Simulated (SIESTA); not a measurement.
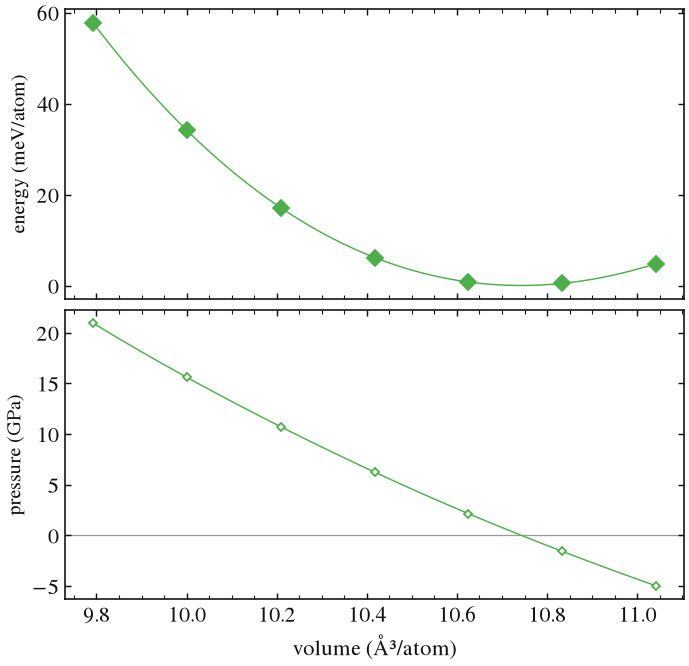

**Figure.** Energy and pressure against volume for AlN, space group F-43m (No. 216).

A third-order Birch–Murnaghan fit gives V0 = 10.74 Å³/atom, B0 = 192 GPa and B′ = 3.5. The energy is 57.79 meV/atom at volume 9.79 Å³/atom and 4.81 meV/atom at 11.04 Å³/atom; the lowest computed point is at volume 10.83 Å³/atom (0.46 meV/atom). The pressure falls from 20.93 GPa at volume 9.79 Å³/atom to −5.00 GPa at 11.04 Å³/atom, and changes sign near 10.74 Å³/atom.

Computed with SIESTA 5.4.2: DFT in numerical atomic orbitals with pseudopotentials, no spin polarisation; energies at scaled volumes of the given cell, shape and fractions fixed, counted from the fit's minimum, third-order Birch-Murnaghan fit. Level: PBE.

k mesh 10×10×10; occupations Fermi–Dirac; smearing width 0.05 eV; potentials PseudoDojo 0.4 standard, converted to PSML, two zetas on semicore shells; program settings basis DZP, mesh cutoff 800 Ry.

Cell as given: a = 3.089 Å, b = 3.089 Å, c = 3.089 Å, α = 60.00°, β = 60.00°, γ = 60.00°; 2 atoms.

Caveats: mulliken charges mean little with such far-reaching orbitals.

Timing: the PBE equation of state behind this (2 atoms in its input) took 8.4 min of wall time on one thread of Intel Xeon 6975P-C (Granite Rapids). The host was shared with other jobs.
